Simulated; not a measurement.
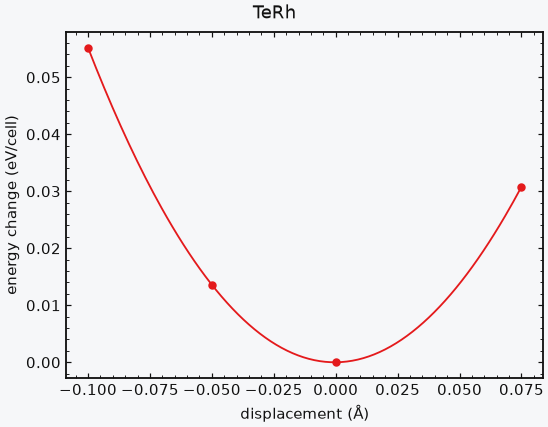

The picture above shows the energy change against displacement for TeRh, space group P6_3/mmc (No. 194).

The given structure:
```xyz
4
Lattice="3.9900 0.0000 0.0000 -1.9950 3.4554 0.0000 0.0000 0.0000 5.6600" Properties=species:S:1:pos:R:3 pbc="T T T"
Te    0.0000    2.3036    1.4150
Te    1.9950    1.1518    4.2450
Rh    0.0000    0.0000    0.0000
Rh    0.0000    0.0000    2.8300
```

How it was computed, with an electronic-structure code: all atoms of one element of a crystal moved along a line, all else fixed, by plane-wave density functional theory with PAW datasets, free energies less that of the undisturbed cell, pressure positive in compression; scalar-relativistic. Level: r2SCAN, no spin polarisation.

wave cutoff 500 eV; k mesh 12×12×8; occupations Gaussian; smearing width 0.15 eV; k shift (0, 0, 0) (mesh steps); start as given; moved element Rh; direction (0.7071, −0.7071, 0) (Cartesian unit vector).

From this curve and the settings, what does the calculation give for the force along the direction (sum over moved atoms) and pressure at the same points?

The force along the direction (sum over moved atoms) falls from 1.13 eV/Å at displacement −0.100 Å to −0.83 eV/Å at 0.075 Å, and changes sign near 0.000 Å. The pressure goes from 4.039 GPa at displacement −0.100 Å to 3.770 GPa at 0.075 Å, not monotonically, with a low of 3.425 GPa at 0.000 Å.

```
displacement (Å)  force along the direction (sum over moved atoms) (eV/Å)  pressure (GPa)
          -0.100                                                     1.13           4.039
          -0.050                                                     0.55           3.579
           0.000                                                     0.00           3.425
           0.075                                                    -0.83           3.770
```

Limits of the calculation: reference crystal is not relaxed.

Cost: 4 of the runs behind this (r2SCAN single point; inputs of 4 atoms) took 45 s to 4.2 min of wall time each, on one thread of Arm Neoverse V1. Launch command: `dft run input.yaml --threads 1 --pin off --max-ram 2560MiB --backend cpu --events-out ev --progress --plain --runs-dir out`. The hosts were shared, and the program was a development build.
